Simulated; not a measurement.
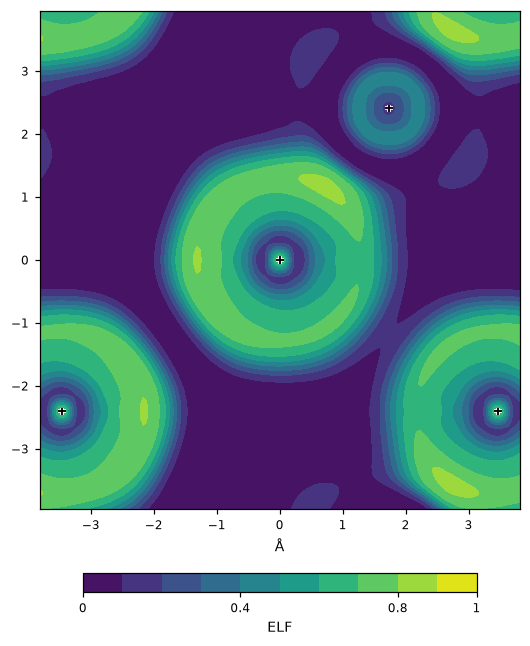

The ELF on a plane through atoms (crosses mark nuclei in the plane).

Theory: Kohn-Sham DFT of a periodic cell, PBEsol, built-in PAW.

Candidates:
A. AlAu, a = 3.27 Å, b = 3.27 Å, c = 3.27 Å, α = 90.00°, β = 90.00°, γ = 90.00°. Space group Pm-3m; a cell that goes back to a database of computed crystals (as listed there, or changed since), not necessarily the ambient phase; computed pressure about −8 GPa in this cell.
B. MgI2, a = 4.17 Å, b = 4.17 Å, c = 6.93 Å, α = 90.00°, β = 90.00°, γ = 120.00°. Space group P-3m1; not relaxed (largest force 0.4 eV/Å).
C. AgRh, a = 2.78 Å, b = 2.78 Å, c = 4.81 Å, α = 90.00°, β = 90.00°, γ = 120.00°. Space group P-6m2; a cell that goes back to a database of computed crystals (as listed there, or changed since), not necessarily the ambient phase; computed pressure about −11 GPa in this cell.

**Which system is this?**

Candidate B: MgI2 on the (110) plane of the conventional cell, which holds I and Mg. Mg–I (2.96 Å): the ELF peaks at about 0.80 in the valence shell of I, 1.4 Å from its nucleus, and falls to about 0.05 next to Mg; a closed-shell, largely ionic contact.

Run times: 3 timed runs behind this (PBEsol single point; inputs of 2 to 3 atoms) needed 1.7 to 14 s of wall time each, on 2 threads of Intel Xeon at 2.5 GHz (Skylake/Cascade Lake). The hosts were shared, so the times are rough. The program was a development build.
